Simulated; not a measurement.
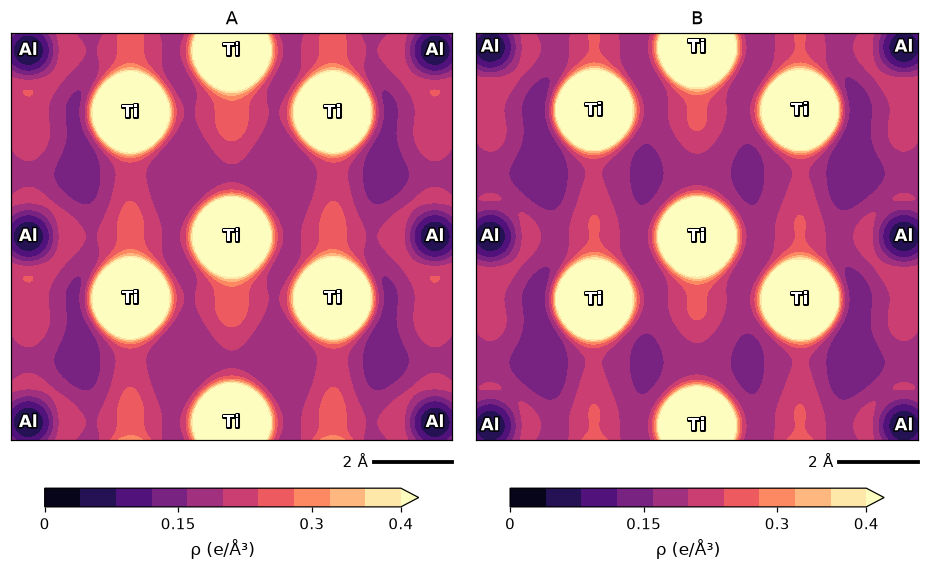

Ti₃Al. The valence electron density of two cells that differ in size, on the (110) plane of each (indices in the axes of the calculation cell), at one length scale and on one colour scale: B has 17.5 Å³ an atom and A 16.6.

Space group P-6m2; a point of a scan over the structure, not its minimum; a cell that goes back to a database of computed crystals (as listed there, or changed since), not necessarily the ambient phase; computed without spin polarisation; PAW files of the earlier set (soft_1).

Level of theory: DFT PBEsol, scalar-relativistic, plane waves, PAW.

Q: What does the compression do to the bonding and the properties?

A: From the larger cell to the smaller, one Ti–Ti contact goes from 3.06 to 3.01 Å, and the density at its midpoint from 0.17 to 0.18 e/Å³; Ti–Al goes from 3.08 to 3.03 Å, and the density at its midpoint from 0.16 to 0.17 e/Å³; the pressure goes from −5 to −0.1 GPa.

Of two timed runs behind this (PBEsol single point; inputs of 4 atoms), the shorter took 37 s of wall time and the longer 40 s, on 2 threads of Arm Neoverse N1. The hosts were shared, and the program was a development build.
